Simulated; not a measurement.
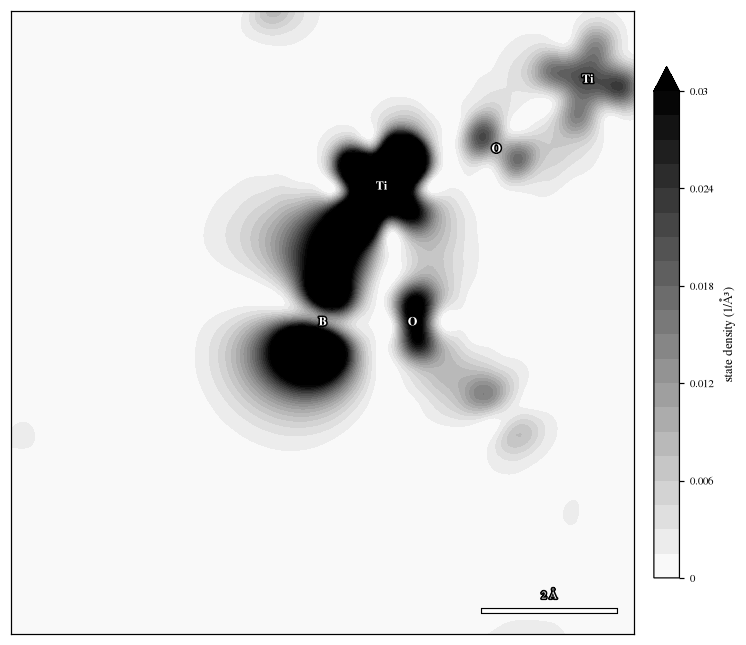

The picture shows: B on an oxygen site in TiO2 (48-site supercell, relaxed). Density of the Kohn–Sham states between −0.37 and −0.10 eV from the Fermi level (set midway between the highest filled and lowest empty level), scaled to one electron: a map on a plane through the defect site (centre) and two of its neighbours; periodic copies of the defect may show near the edges.

Host space group C2/m; k mesh 2×2×1, Gaussian smearing of 0.05 eV; spin-polarised. The B atom has relaxed 1.1 Å away from where it was put; distances are from its end position. The host cell comes from a database of computed structures, not from a measurement. Periodic copies of the defect are only 7.5 Å apart, so its states may overlap. The defect started at one place with small seeded moments; other sites and spin states weren't tried.

Method: DFT PBE, scalar-relativistic, plane waves, PAW.

In a PAW calculation such maps are meaningful between the atoms, not at the nuclei.

Is this a localised defect state, and where does it sit?

The summed density of these states is localised: about 75 % of it stands above the even share that like atoms far from the site hold, and about 25 % lies on the two atoms within 1.7 Å of the site, out of 48. The largest shares are on the B atom at the site (25 %), two Ti atoms 2.3 Å from the site (25 % together) and one Ti atom 2.3 Å from the site (10 %). Shares are sums over atomic cells sized by the Bader volumes. Projected on a minimal set of atomic orbitals, a measure other than the cells, its character is Ti 3d (65 %), B 2p (20 %) and O 2p (15 %). The window holds 3 spin-orbitals, filled. The perfect supercell's gap on this k mesh is 2.8 eV (semilocal functionals narrow gaps, and a coarse mesh can miss the band edges).

Run times: 96 s (state densities), 13 s (perfect supercell) and 2.8 min (neutral defect), on 4 threads of Arm Neoverse V2, with other jobs on the host.
